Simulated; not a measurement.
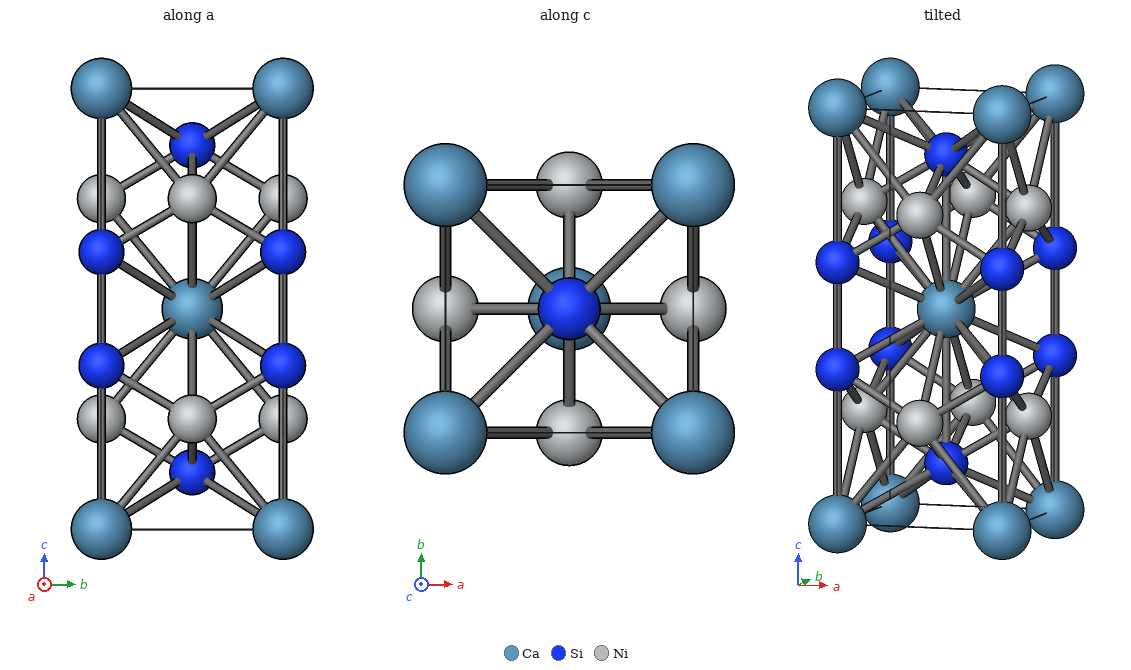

The image is a ball-and-stick drawing of a crystal, viewed along the a axis, along the c axis and slightly off an axis. The lines enclose the conventional unit cell; boundary atoms appear with their images.

Cell: a = 3.987 Å, b = 3.987 Å, c = 9.672 Å, α = 90.00°, β = 90.00°, γ = 90.00°.

### Which compound is drawn?

CaSi$_{2}$Ni$_{2}$. The cell holds 2 Ca, 4 Si, 4 Ni, counting shared atoms by their share.

### What kind of lattice is this?

Body-centred tetragonal.

### What space-group symmetry does the structure have?

I4/mmm (No. 139), with Ca on 2a, Si on 4e and Ni on 4d.

### What structure family is shown?

ThCr₂Si₂ type.

Starting structure: an entry, possibly a prediction, of the Crystallography Open Database. Earlier steps of the study may have refined or changed the cell and positions. It went into a calculation with the program.

A run of the PBE single point behind this (5 atoms in its input) took 29 s (wall time) on one thread of Arm Neoverse V2, with a peak memory of 0.56 GiB. The host was shared with other jobs. The program was a development build.
